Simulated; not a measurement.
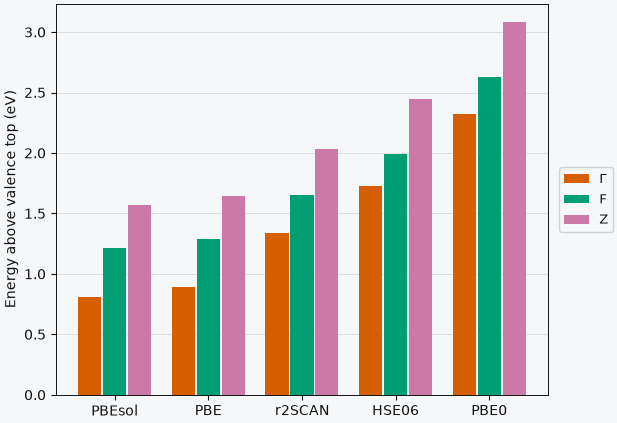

Lowest conduction level at each named k point, counted from the valence-band top at Γ, by several methods on one cell of AlGaAs2, space group R3m, 4 atoms in the primitive cell; a = 4.011 Å, c = 19.638 Å (hexagonal axes). All runs are without spin-orbit coupling and carry no moments. In reduced coordinates of the cell that was run, F is (0.5, 0.5, 0) and Z is (0.5, 0.5, 0.5).

Question: Does HSE06 shift these levels rigidly from PBE?

Answer: The shifts are +0.84 eV at Γ, +0.70 eV at F and +0.81 eV at Z, and at points that aren't plotted +0.70 eV (L): over the named points that both runs hold, a spread of 0.14 eV on a mean of 0.76 eV, so one shift describes them only roughly.

Question: How do the methods rank at Γ?

Answer: From low to high: PBEsol 0.81, PBE 0.89, r2SCAN 1.34, HSE06 1.73, PBE0 2.32 eV.

Question: Do the methods agree on which of these conduction levels is lowest?

Answer: Yes: all put it at Γ.

| method | program | Γ (eV) | F (eV) | Z (eV) |
| --- | --- | --- | --- | --- |
| PBEsol | unnamed code | 0.81 | 1.21 | 1.57 |
| PBE | unnamed code | 0.89 | 1.29 | 1.64 |
| r2SCAN | unnamed code | 1.34 | 1.65 | 2.03 |
| HSE06 | unnamed code | 1.73 | 1.99 | 2.45 |
| PBE0 | unnamed code | 2.32 | 2.63 | 3.08 |

Settings. PBEsol: built-in PAW, 8×8×8 k mesh, 420 eV cutoff, Fermi-Dirac smearing of 0.05 eV. PBE: built-in PAW, 8×8×8 k mesh, 420 eV cutoff, Fermi-Dirac smearing of 0.05 eV. r2SCAN: built-in PAW, 8×8×8 k mesh, 500 eV cutoff, Fermi-Dirac smearing of 0.05 eV. HSE06: built-in PAW, 6×6×6 k mesh, 420 eV cutoff, Fermi-Dirac smearing of 0.05 eV. PBE0: built-in PAW, 6×6×6 k mesh, 420 eV cutoff, Fermi-Dirac smearing of 0.05 eV.

These are five of the 7 methods that were run on this cell. Spin-orbit coupling is left out, which matters for As. The cell comes from a database of computed structures, and whether it is the stable form of this composition wasn't checked. PBEsol, r2SCAN, HSE06 and PBE0: the PAW data sets were made with another functional. LDA, GGA and most meta-GGA functionals understate gaps. HSE06 and PBE0: the k mesh is thin for exact exchange. In reduced coordinates of the cell that was run, L is (0.5, 0, 0).

Wall-clock times with 4 atoms in the input: PBE single point, 9.8 s on 2 threads; PBEsol band structure, 22 s on 2 threads; r2SCAN band structure, 23 s on 2 threads; HSE06 band structure, 3.1 min on one NVIDIA H100 GPU, with 2 threads; PBE0 band structure, 3.4 min on one NVIDIA H100 GPU, with 2 threads. They ran on 2 threads of various AMD EPYC, Arm Neoverse and Intel Xeon processors, plus one NVIDIA H100 GPU for 2 of the runs. This isn't a like-for-like benchmark. The hosts were shared, and the program was a development build.
